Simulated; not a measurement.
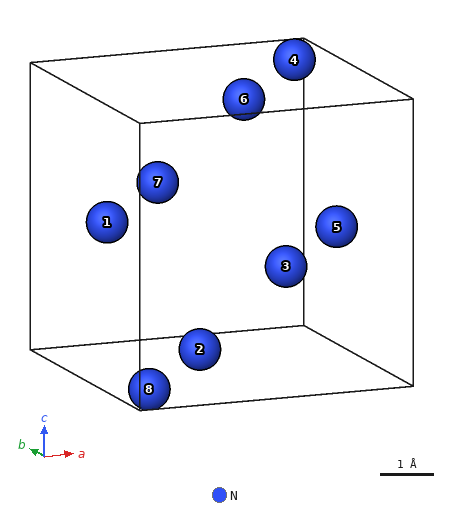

This is the input geometry for a relaxation of a crystal of N (set up in Pa-3). Style: ball-and-stick. Shown: the cell of the calculation, slightly off an axis.

The run lets cell and atoms move.

Method: Kohn-Sham DFT of a periodic cell, r2SCAN, built-in PAW.

The input:
```yaml
crystal:
  lattice:
    - [5.56051766, 0.0, 0.0]
    - [0.0, 5.56051766, 0.0]
    - [0.0, 0.0, 5.56051766]
  atoms:
    - { symbol: "N", position: [0.05739733, 0.44260267, 0.55739733] }
    - { symbol: "N", position: [0.44260267, 0.55739733, 0.05739733] }
    - { symbol: "N", position: [0.55739733, 0.05739733, 0.44260267] }
    - { symbol: "N", position: [0.94260267, 0.94260267, 0.94260267] }
    - { symbol: "N", position: [0.94260267, 0.55739733, 0.44260267] }
    - { symbol: "N", position: [0.55739733, 0.44260267, 0.94260267] }
    - { symbol: "N", position: [0.44260267, 0.94260267, 0.55739733] }
    - { symbol: "N", position: [0.05739733, 0.05739733, 0.05739733] }
hamiltonian:
  xc: r2scan
  pseudopotentials: { kind: paw }
kpoints:
  mp_grid: { grid: [5, 5, 5] }
scf:
  occupations: { method: fermi_dirac, width: 0.05 }
output:
  forces: true
  stress: true
  eigenvalues: true
  write_density: true
  write_potential: true
  elf: true
  volumetric_format: npy
relax:
  f_tol: 0.01
  max_steps: 40
  cell: { stress_tol: 0.05 }
```

Command:
```bash
dft run input.yaml --threads 4 --pin off --max-ram 11264MiB --backend cpu --events-out ev --progress --plain --runs-dir out
```

### Where does the relaxation end?

After 4 accepted moves (5 points after the start) the energy has fallen by 60.5 meV per cell of the calculation. Largest force component: 1.1 eV/Å at the start, 0.00086 eV/Å at the end. The pressure goes from −2.27 to 0.03 GPa. At 1 point the geometry stayed and the basis and grid were re-selected for the new cell (energy shift of 7.6 meV per cell of the calculation at most each time). The largest moves relative to the cell, 0.024 Å, are those of 8 atoms (N1, N2, N3, N4 and others). N4 goes along [1 1 1]. The volume changes by +9.8 %, with a = b = c 5.561 → 5.737 Å (+3.2 %). Some distances before and after: N1–N5 1.106 → 1.093 Å. The space group stays Pa-3 (No. 205).

History of the run:

```
step  E − E(0), meV/atom  largest force component, eV/Å  pressure, GPa  volume, Å³/atom                      note
   0                0.00                         1.0592          -2.27           21.491                          
   1               -6.33                         0.1456           0.49           22.062                          
   2               -6.60                         0.0392           0.21           22.401                          
   3               -6.69                         0.0045           0.02           23.290                          
   4               -6.61                         0.0052           0.01           23.598                          
   5               -7.57                         0.0009           0.03           23.598  same geometry, new basis
```

The end point in the same view:

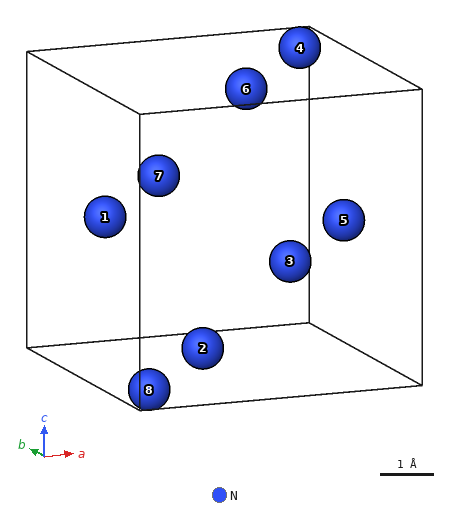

Limits of the set-up: without a dispersion correction the spacing of layers or molecules that only dispersion holds together is unreliable.

The r2SCAN cell relaxation behind this (8 atoms in its input) took 4.9 s of wall time on 4 threads of AMD EPYC 9R45 (Zen 5), with a peak memory of 0.92 GiB. The host was shared with other jobs. The program was a development build.
